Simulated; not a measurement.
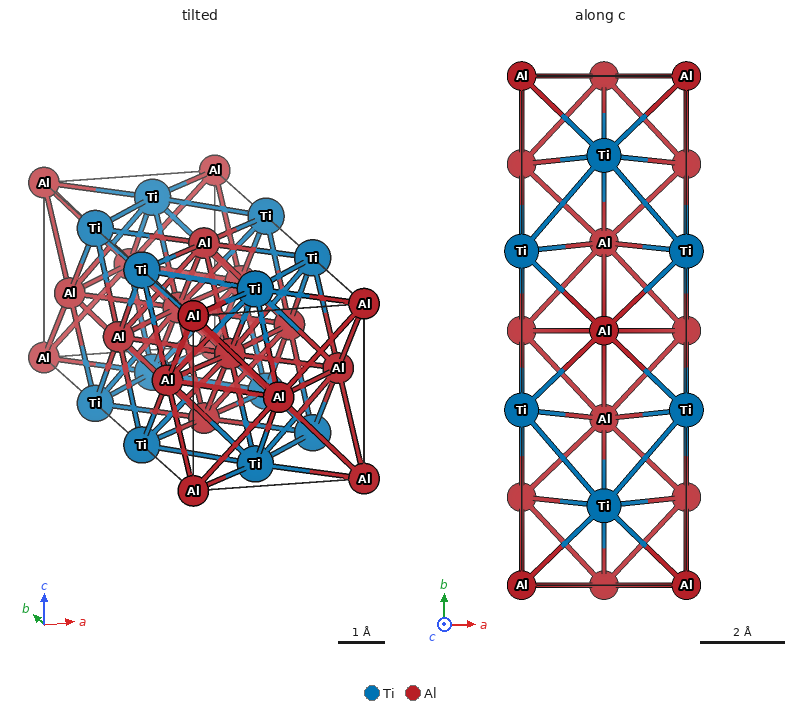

Ball-and-stick representation of a periodic structure, projected slightly off an axis and along the c axis. The outline marks the conventional unit cell. Cell: a = 3.93 Å, b = 12.15 Å, c = 4.01 Å, α = 90.00°, β = 90.00°, γ = 90.00°.

Its origin is a structure as deposited in the Crystallography Open Database. Earlier steps of the study may have refined or changed the cell and positions. It went into a calculation with the program.

> Describe the crystal.

Chemical formula TiAl2. The structure has Cmmm (No. 65) symmetry and a base-centred orthorhombic lattice. Atoms per cell: 12 (4 Ti, 8 Al). Numbers of contacts at bonding distance: Ti 12 and Al 12.

Calculation details: unnamed code, DFT r2SCAN, scalar-relativistic, plane waves, PAW; E_cut = 500 eV, k-points about 0.17 Å⁻¹ apart, Gaussian smearing of 0.1 eV, no spin polarisation.

> What does the calculation say: metal or gapped?

No gap: in this calculation bands cross the Fermi level.

> What net charge does each kind of atom have (Bader)?

Ti +0.87 e; Al -0.47 to -0.39 e.

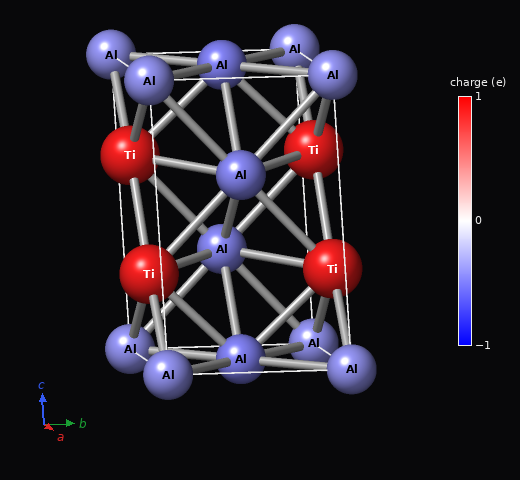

The atoms coloured by those charges. The run's cell of 6 atoms is drawn in a reduced setting, so axes and origin can differ from the first picture.

> Has the structure come to rest?

No. The largest force is 0.03 eV/Å, on Ti. The pressure is -1.8 GPa, so the cell would contract.

The r2SCAN single point behind this (6 atoms in its input) took 2.3 min (wall time) on one thread of Intel Xeon 6975P-C (Granite Rapids), with a peak memory of 1.5 GiB. Launch command: `dft run input.yaml --threads 1 --pin off --max-ram 2560MiB --backend cpu --events-out ev --progress --plain --runs-dir out`. The host was shared with other jobs. The program was a development build.
